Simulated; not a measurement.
## Geometry relaxation, with input and output: AlCu₃ (part 2 of 2)

Continued. System: AlCu₃ (4 atoms in the cell). Method: DFT r2SCAN, scalar-relativistic, plane waves, PAW, no spin polarisation; cutoff 500 eV, 12×12×12 k-mesh, Fermi–Dirac smearing of 0.15 eV. The structure derives from a Materials Project entry. It belongs to a series of runs on one base structure; here: relaxed under r2SCAN.

Geometry of the input (Å; fractional positions):
```
3.6874  0.0000  0.0000
0.0000  3.6874  0.0000
0.0000  0.0000  3.6874
Al 0.0000  0.0000  0.0000
Cu 0.5000  0.5000  0.0000
Cu 0.5000  0.0000  0.5000
Cu 0.0000  0.5000  0.5000
```

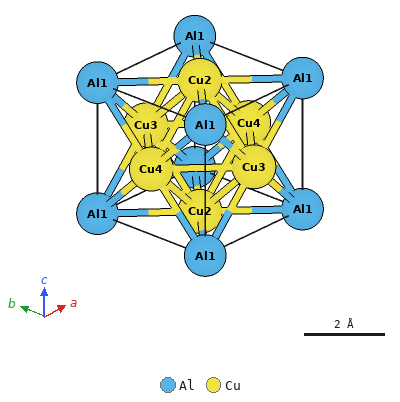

**Figure 1.** The geometry at step 3 of the log (ball-and-stick view of the cell of the calculation, seen at an oblique angle; atoms are numbered from 1 in the order of the input).

**What the program printed, continued**
```
SCF iter   1: F=—  HF=-20434.924196 eV  |F-HF|=—  |Δ(HF+E_count)|=         —  Δρ=6.98e-5  dr2=8.53e-7  dr2_τ=6.13e-7  ethr=3.76e-9  ⟨swp⟩=3.9  Hψ=19750  notcnv=0
preconditioner: auto → Kerker (q_TF=auto, 2.828 Å⁻¹)  [metal: Δε(μ)=0.098 eV  Ē_g=9.362 eV  σ=0.150 eV  W_gap=0.16  n_scr=18 (ndim 8)  ℏωp=32.0 eV  f_vac=0.002  D(μ)=1.09/eV (n_scr^D=6)]
SCF iter   2: F=—  HF=-20434.924197 eV  |F-HF|=—  |Δ(HF+E_count)|=   7.89e-7  Δρ=8.74e-5  dr2=1.95e-6  dr2_τ=7.86e-8  ethr=1.42e-9  ⟨swp⟩=2.0  Hψ=4505  notcnv=0
SCF iter   3: F=—  HF=-20434.924197 eV  |F-HF|=—  |Δ(HF+E_count)|=   1.16e-7  Δρ=3.29e-5  dr2=2.06e-7  dr2_τ=2.53e-8  ethr=1.42e-9  ⟨swp⟩=2.0  Hψ=5559  notcnv=0
SCF iter   4: F=—  HF=-20434.924197 eV  |F-HF|=—  |Δ(HF+E_count)|=   2.16e-7  Δρ=5.86e-6  dr2=4.55e-9  dr2_τ=1.09e-10  ethr=3.43e-10  ⟨swp⟩=2.0  Hψ=5339  notcnv=0
SCF iter   5: F=—  HF=-20434.924197 eV  |F-HF|=—  |Δ(HF+E_count)|=   3.46e-8  Δρ=3.24e-6  dr2=3.45e-9  dr2_τ=9.68e-11  ethr=7.58e-12  ⟨swp⟩=2.0  Hψ=5563  notcnv=0
SCF iter   6: F=—  HF=-20434.924197 eV  |F-HF|=—  |Δ(HF+E_count)|=  3.71e-10  Δρ=5.02e-7  dr2=1.78e-10  dr2_τ=3.00e-12  ethr=5.75e-12  ⟨swp⟩=2.0  Hψ=4449  notcnv=0
SCF iter   7: F=—  HF=-20434.924197 eV  |F-HF|=—  |Δ(HF+E_count)|=    0.00e0  Δρ=1.38e-7  dr2=8.56e-12  dr2_τ=8.64e-13  ethr=1.00e-12  ⟨swp⟩=2.0  Hψ=3828  notcnv=0
SCF iter   8: F=-20434.924197 eV  HF=-20434.924197 eV  |F-HF|=0.00e0  |Δ(HF+E_count)|=    0.00e0  Δρ=3.09e-8  dr2=3.98e-13  dr2_τ=9.24e-15  ethr=1.00e-12  ⟨swp⟩=5.0  Hψ=11431  notcnv=0
SCF 5 converged in 8 iterations: F = -20434.924197 eV  dr2 = 3.98e-13
  greatest PAW one-centre occupation: 1.000 electrons in one spin orbital (limit 2), on the Cu atom at site 2 (counted from 0), in its partial waves of l = 0
relax step   5: F+E_penalty+E_count = -20434.92419689 eV  Δ(F+E_penalty+E_count) = +5.635e-4 eV  max|allowed force component| = 1.743e-28 eV/Å  Δτ_max = 0.0000 Å  P = -0.024 GPa  Ω = 48.326 Å³  stress off target by 2.39e-2 GPa  SCF on the basis re-selected at this cell (its energy is not comparable with the rows above)  (8 SCF iters)
basis re-selected at this cell: Δ(F+E_penalty+E_count) = +5.635e-4 eV, ΔP = -0.020 GPa vs the last step (what re-selecting the basis moved, of the pressure what is left beyond the Pulay correction that the steps carried, after the strain that the cell walked since its last selection, with what the two solves' SCF thresholds leave and, on support functions, any second-order correction that the steps lacked; it is no measure of the basis error at this ecutwfc). This SCF's stress stands 2.39e-2 GPa from its target on what of the cell is left free (relax.cell.stress_tol is 1.00e-2 GPa) and its largest allowed force component is 1.74e-28 eV/Å (relax.f_tol is 1.00e-3 eV/Å): not within both, so this SCF does not close the relaxation
Crystal: 4 atoms, lattice volume = 48.319 Å³
iter 1 solved again at ethr=3.14e-9 eV; its pass at ethr=3.10e-3 eV (dr2=1.89e-6 eV) is discarded
SCF iter   1: F=—  HF=-20434.924199 eV  |F-HF|=—  |Δ(HF+E_count)|=         —  Δρ=7.26e-5  dr2=1.67e-6  dr2_τ=8.19e-7  ethr=3.14e-9  ⟨swp⟩=1.1  Hψ=10066  notcnv=0
preconditioner: auto → Kerker (q_TF=auto, 2.829 Å⁻¹)  [metal: Δε(μ)=0.098 eV  Ē_g=9.363 eV  σ=0.150 eV  W_gap=0.16  n_scr=18 (ndim 8)  ℏωp=32.1 eV  f_vac=0.002  D(μ)=1.09/eV (n_scr^D=6)]
SCF iter   2: F=—  HF=-20434.924200 eV  |F-HF|=—  |Δ(HF+E_count)|=   1.10e-6  Δρ=4.57e-5  dr2=4.01e-7  dr2_τ=1.42e-8  ethr=2.78e-9  ⟨swp⟩=2.6  Hψ=5363  notcnv=0
SCF iter   3: F=—  HF=-20434.924200 eV  |F-HF|=—  |Δ(HF+E_count)|=   1.77e-7  Δρ=8.56e-6  dr2=4.70e-8  dr2_τ=2.67e-10  ethr=6.69e-10  ⟨swp⟩=2.2  Hψ=4830  notcnv=0
SCF iter   4: F=—  HF=-20434.924200 eV  |F-HF|=—  |Δ(HF+E_count)|=   5.65e-9  Δρ=3.64e-6  dr2=6.30e-9  dr2_τ=8.23e-11  ethr=7.83e-11  ⟨swp⟩=2.0  Hψ=4379  notcnv=0
SCF iter   5: F=—  HF=-20434.924200 eV  |F-HF|=—  |Δ(HF+E_count)|=   6.22e-9  Δρ=5.06e-6  dr2=5.47e-9  dr2_τ=8.69e-12  ethr=2.37e-12  ⟨swp⟩=4.0  Hψ=10016  notcnv=0
SCF iter   6: F=-20434.924200 eV  HF=-20434.924200 eV  |F-HF|=9.57e-10  |Δ(HF+E_count)|=  8.00e-11  Δρ=2.37e-6  dr2=1.38e-9  dr2_τ=2.79e-12  ethr=2.37e-12  ⟨swp⟩=2.7  Hψ=10246  notcnv=0
SCF 6 converged in 6 iterations: F = -20434.924200 eV  dr2 = 1.38e-9
relax step   6: F+E_penalty+E_count = -20434.92420026 eV  Δ(F+E_penalty+E_count) = -3.367e-6 eV  max|allowed force component| = 1.634e-28 eV/Å  Δτ_max = 0.0000 Å  P = -0.000 GPa  Ω = 48.319 Å³  energy of the carried Pulay correction = +2.800e-6 eV  (6 SCF iters, dr2 threshold 1.42e-9 eV, accepted)
iter 1 solved again at ethr=4.73e-9 eV; its pass at ethr=3.10e-3 eV (dr2=2.84e-6 eV) is discarded
SCF iter   1: F=—  HF=-20434.924200 eV  |F-HF|=—  |Δ(HF+E_count)|=         —  Δρ=2.37e-6  dr2=1.37e-9  dr2_τ=3.12e-12  ethr=4.73e-9  ⟨swp⟩=3.7  Hψ=19453  notcnv=0
preconditioner: auto → Kerker (q_TF=auto, 2.829 Å⁻¹)  [metal: Δε(μ)=0.098 eV  Ē_g=9.364 eV  σ=0.150 eV  W_gap=0.16  n_scr=18 (ndim 8)  ℏωp=32.1 eV  f_vac=0.002  D(μ)=1.09/eV (n_scr^D=6)]
SCF iter   2: F=—  HF=-20434.924200 eV  |F-HF|=—  |Δ(HF+E_count)|=   3.06e-9  Δρ=8.22e-7  dr2=4.14e-10  dr2_τ=1.92e-11  ethr=2.28e-12  ⟨swp⟩=2.1  Hψ=5581  notcnv=0
SCF iter   3: F=—  HF=-20434.924200 eV  |F-HF|=—  |Δ(HF+E_count)|=  9.46e-11  Δρ=7.48e-7  dr2=2.14e-10  dr2_τ=1.85e-12  ethr=1.00e-12  ⟨swp⟩=2.0  Hψ=4354  notcnv=0
SCF iter   4: F=—  HF=-20434.924200 eV  |F-HF|=—  |Δ(HF+E_count)|=  3.64e-11  Δρ=1.58e-7  dr2=3.21e-11  dr2_τ=3.29e-13  ethr=1.00e-12  ⟨swp⟩=1.1  Hψ=3034  notcnv=0
SCF iter   5: F=—  HF=-20434.924200 eV  |F-HF|=—  |Δ(HF+E_count)|=    0.00e0  Δρ=7.49e-8  dr2=6.13e-12  dr2_τ=3.07e-13  ethr=1.00e-12  ⟨swp⟩=1.0  Hψ=3024  notcnv=0
SCF iter   6: F=-20434.924200 eV  HF=-20434.924200 eV  |F-HF|=3.64e-12  |Δ(HF+E_count)|=  3.64e-12  Δρ=3.05e-8  dr2=3.09e-13  dr2_τ=4.98e-15  ethr=1.00e-12  ⟨swp⟩=4.7  Hψ=10903  notcnv=0
SCF 7 converged in 6 iterations: F = -20434.924200 eV  dr2 = 3.09e-13
relax step   7: F+E_penalty+E_count = -20434.92420026 eV  Δ(F+E_penalty+E_count) = -7.494e-10 eV  max|allowed force component| = 2.105e-28 eV/Å  Δτ_max = 0.0000 Å  P = -0.000 GPa  Ω = 48.319 Å³  stress off target by 1.62e-4 GPa  SCF on the basis re-selected at this cell (its energy is not comparable with the rows above)  (6 SCF iters)
basis re-selected at this cell: Δ(F+E_penalty+E_count) = -7.494e-10 eV, ΔP = -0.000 GPa vs the last step (what re-selecting the basis moved, of the pressure what is left beyond the Pulay correction that the steps carried, after the strain that the cell walked since its last selection, with what the two solves' SCF thresholds leave and, on support functions, any second-order correction that the steps lacked; it is no measure of the basis error at this ecutwfc). This SCF's stress stands 1.62e-4 GPa from its target on what of the cell is left free (relax.cell.stress_tol is 1.00e-2 GPa) and its largest allowed force component is 2.10e-28 eV/Å (relax.f_tol is 1.00e-3 eV/Å): within both
SCF converged after 6 iterations
Free energy (F): -20434.924200 eV
Harris-Foulkes:  -20434.924200 eV  (|F-HF|=3.64e-12)
Internal energy: -20434.841961 eV  (E = F + TS)
E sigma→0 (E₀):  -20434.883081 eV
Entropy (-TS):   -0.082239 eV (-20.560 meV/atom)
Fermi energy:    15.224583 eV
--- Per-component energies (eV) ---
  E_band       = -1237.503117
  E_kinetic    = 924.176572
  E_local      = -13981.811117  (includes V_loc(G=0)·N_el)
  E_nonlocal   = 1190.241457
  E_hartree    = 6239.323753
  E_xc         = -290.205832
  E_vxc        = -409.054173  (∫ρ·V_xc dr)
  E_paw        = -5503.053708  (= ΣΔE_a)
  E_vpaw       = -1468.581941  (= ΣTr[D̂ρ^β])
  E_aug_tail   = 0.000427  (compensation charges beyond the density's cutoff)
  E_vtau       = 28.878220  (kinetic-family band-sum trace: ∫τ·v_τ [+ j·A + Jᵃ·Aᵃ] dr)
  E_ewald      = -9012.550081
  E_core_change = -0.963432  (= ΣΔE_core)
  E_smearing   = -0.082239  (= −TS)
  E_closure    = -0.000000  (closes the sum)
  Σ components = -20434.924200   (vs F -20434.924200, Δ=0.00e0)
--- Forces (eV/Å), atoms counted from 1 ---
  atom   1  Al     0.00000000     0.00000000     0.00000000
  atom   2  Cu     0.00000000    -0.00000000    -0.00000000
  atom   3  Cu     0.00000000    -0.00000000     0.00000000
  atom   4  Cu    -0.00000000     0.00000000    -0.00000000
  max |Σ_I F_I| component: 1.50e-28 eV/Å
--- Stress (GPa, compression-positive) ---
       -0.000162      -0.000000      -0.000000
       -0.000000      -0.000162       0.000000
       -0.000000       0.000000      -0.000162
  P = ⅓ Tr σ = -0.0002 GPa (-0.002 kbar)
--- Band table (eV; the first three rows and the last of 84) ---
  k-point 0: bands = ["-101.8012", "-101.7888", "-101.7888", "-57.6588", "-57.6588", "-57.6588", "-57.6398", "-57.6398", "-57.6398", "-57.5263", "-57.5263", "-57.5263", "4.0303", "9.6465", "10.2201", "10.2201", "10.5373", "10.5373", "10.5373", "11.9902", "11.9902", "11.9902", "12.5987", "12.5987", "12.8372", "13.1121", "13.1121", "13.1121", "14.8884", "14.8884", "14.8884", "19.7693", "19.7693", "20.7265", "26.3788", "26.3788"]
  k-point 1: bands = ["-101.8010", "-101.7890", "-101.7888", "-57.6583", "-57.6583", "-57.6582", "-57.6400", "-57.6400", "-57.6398", "-57.5270", "-57.5266", "-57.5266", "4.1148", "9.6688", "10.1806", "10.2648", "10.5485", "10.5485", "10.5540", "11.9635", "11.9635", "11.9733", "12.5668", "12.5995", "12.8142", "12.9950", "12.9950", "13.1122", "14.4195", "15.1025", "15.1025", "19.7838", "20.1269", "21.0592", "25.8188", "25.8188"]
  k-point 2: bands = ["-101.8005", "-101.7895", "-101.7888", "-57.6571", "-57.6571", "-57.6567", "-57.6404", "-57.6404", "-57.6399", "-57.5287", "-57.5274", "-57.5274", "4.3670", "9.6894", "10.0685", "10.3936", "10.5805", "10.5805", "10.6019", "11.8893", "11.8893", "11.9248", "12.4674", "12.5993", "12.7478", "12.7535", "12.7535", "13.1123", "13.4980", "15.6338", "15.6338", "19.8272", "20.4503", "22.3429", "24.4535", "24.4535"]
  k-point 83: bands = ["-101.7929", "-101.7929", "-101.7929", "-57.6740", "-57.6740", "-57.6740", "-57.6161", "-57.6161", "-57.6161", "-57.5933", "-57.5077", "-57.5077", "8.5519", "9.9644", "9.9644", "9.9644", "11.4740", "11.4740", "11.4740", "12.0341", "12.0341", "12.0341", "12.0512", "12.0512", "12.0512", "12.2083", "12.2083", "12.9267", "12.9267", "12.9267", "13.7174", "16.7620", "17.1087", "17.1087", "17.1087", "32.6622"]
--- Relaxed structure (5 steps of the walk, 5 accepted, 2 SCFs on fresh bases) ---
  F+E_penalty+E_count = -20434.92420026 eV   max|allowed force component| = 2.105e-28 eV/Å   (the final SCF, on the basis selected at the relaxed cell)
  cell:  # Å, volume = 48.3187 Å³
    - [3.642265511102628, 1.023150282955719e-33, -1.2839532962581572e-34]
    - [1.2799409422073504e-33, 3.642265511102628, 0.0]
    - [-1.2839532962581572e-34, 0.0, 3.642265511102628]
  atoms:
    - { symbol: Al, position: [6.800763662195297e-37, -3.060343651544868e-37, -1.0881221868018566e-36] }
    - { symbol: Cu, position: [0.5000000000000001, 0.5000000000000001, 5.440610934185539e-37] }
    - { symbol: Cu, position: [0.5000000000000001, -3.400381833308924e-38, 0.5000000000000001] }
    - { symbol: Cu, position: [6.800763669597393e-37, 0.5000000000000001, 0.5000000000000001] }
```

**Trajectory as extended XYZ (Å, eV, eV/Å), 7 frames, from step=1 to step=7**
```
4
Lattice="3.6874 0.0000 0.0000 0.0000 3.6874 0.0000 0.0000 0.0000 3.6874" Properties=species:S:1:pos:R:3:forces:R:3 step=1 energy=-20434.89416 pressure_GPa=-5.11
Al    0.0000    0.0000    0.0000    0.0000   0.0000   0.0000
Cu    1.8437    1.8437    0.0000    0.0000   0.0000   0.0000
Cu    1.8437    0.0000    1.8437    0.0000   0.0000   0.0000
Cu    0.0000    1.8437    1.8437    0.0000   0.0000   0.0000
4
Lattice="3.6587 0.0000 0.0000 0.0000 3.6587 0.0000 0.0000 0.0000 3.6587" Properties=species:S:1:pos:R:3:forces:R:3 step=2 energy=-20434.92047 pressure_GPa=-1.96
Al    0.0000    0.0000    0.0000    0.0000   0.0000   0.0000
Cu    1.8294    1.8294    0.0000    0.0000   0.0000   0.0000
Cu    1.8294    0.0000    1.8294    0.0000   0.0000   0.0000
Cu    0.0000    1.8294    1.8294    0.0000   0.0000   0.0000
4
Lattice="3.6413 0.0000 0.0000 0.0000 3.6413 0.0000 0.0000 0.0000 3.6413" Properties=species:S:1:pos:R:3:forces:R:3 step=3 energy=-20434.92476 pressure_GPa=0.15
Al    0.0000    0.0000    0.0000    0.0000   0.0000   0.0000
Cu    1.8206    1.8206    0.0000    0.0000   0.0000   0.0000
Cu    1.8206    0.0000    1.8206    0.0000   0.0000   0.0000
Cu    0.0000    1.8206    1.8206    0.0000   0.0000   0.0000
4
Lattice="3.6425 0.0000 0.0000 0.0000 3.6425 0.0000 0.0000 0.0000 3.6425" Properties=species:S:1:pos:R:3:forces:R:3 step=4 energy=-20434.92476 pressure_GPa=-0.00
Al    0.0000    0.0000    0.0000    0.0000   0.0000   0.0000
Cu    1.8212    1.8212    0.0000    0.0000   0.0000   0.0000
Cu    1.8212    0.0000    1.8212    0.0000   0.0000   0.0000
Cu    0.0000    1.8212    1.8212    0.0000   0.0000   0.0000
4
Lattice="3.6425 0.0000 0.0000 0.0000 3.6425 0.0000 0.0000 0.0000 3.6425" Properties=species:S:1:pos:R:3:forces:R:3 step=5 energy=-20434.92420 pressure_GPa=-0.02
Al    0.0000    0.0000    0.0000    0.0000   0.0000   0.0000
Cu    1.8212    1.8212    0.0000    0.0000   0.0000   0.0000
Cu    1.8212    0.0000    1.8212    0.0000   0.0000   0.0000
Cu    0.0000    1.8212    1.8212    0.0000   0.0000   0.0000
4
Lattice="3.6423 0.0000 0.0000 0.0000 3.6423 0.0000 0.0000 0.0000 3.6423" Properties=species:S:1:pos:R:3:forces:R:3 step=6 energy=-20434.92420 pressure_GPa=-0.00
Al    0.0000    0.0000    0.0000    0.0000   0.0000   0.0000
Cu    1.8211    1.8211    0.0000    0.0000   0.0000   0.0000
Cu    1.8211    0.0000    1.8211    0.0000   0.0000   0.0000
Cu    0.0000    1.8211    1.8211    0.0000   0.0000   0.0000
4
Lattice="3.6423 0.0000 0.0000 0.0000 3.6423 0.0000 0.0000 0.0000 3.6423" Properties=species:S:1:pos:R:3:forces:R:3 step=7 energy=-20434.92420 pressure_GPa=-0.00
Al    0.0000    0.0000    0.0000    0.0000   0.0000   0.0000
Cu    1.8211    1.8211    0.0000    0.0000   0.0000   0.0000
Cu    1.8211    0.0000    1.8211    0.0000   0.0000   0.0000
Cu    0.0000    1.8211    1.8211    0.0000   0.0000   0.0000
```

**Key numbers**

```json
{"quantity": "outcome", "value": "converged"}
{"quantity": "space group (tolerance 0.01 Å)", "value": "Pm-3m (221)"}
{"quantity": "electrons treated", "value": "60"}
{"quantity": "free energy", "value": "−20434.9242 eV"}
{"quantity": "Fermi energy", "value": "15.225 eV"}
{"quantity": "gap on the k-point mesh", "value": "none (metallic)"}
{"quantity": "pressure", "value": "0.00 GPa"}
{"quantity": "final volume", "value": "48.32 Å³"}
{"quantity": "largest force (length of the vector) at the end", "value": "under 0.001 eV/Å"}
{"quantity": "final cell", "value": "a = 3.642 Å, b = 3.642 Å, c = 3.642 Å, α = 90.00°, β = 90.00°, γ = 90.00°"}
{"quantity": "hardware", "value": "1 thread of Intel Xeon (Sapphire Rapids), 32 GiB of memory available, shared host"}
{"quantity": "wall time", "value": "1.8 min"}
{"quantity": "peak memory", "value": "0.59 GiB"}
```

**Remarks**

Results are sensitive to the k-point mesh.
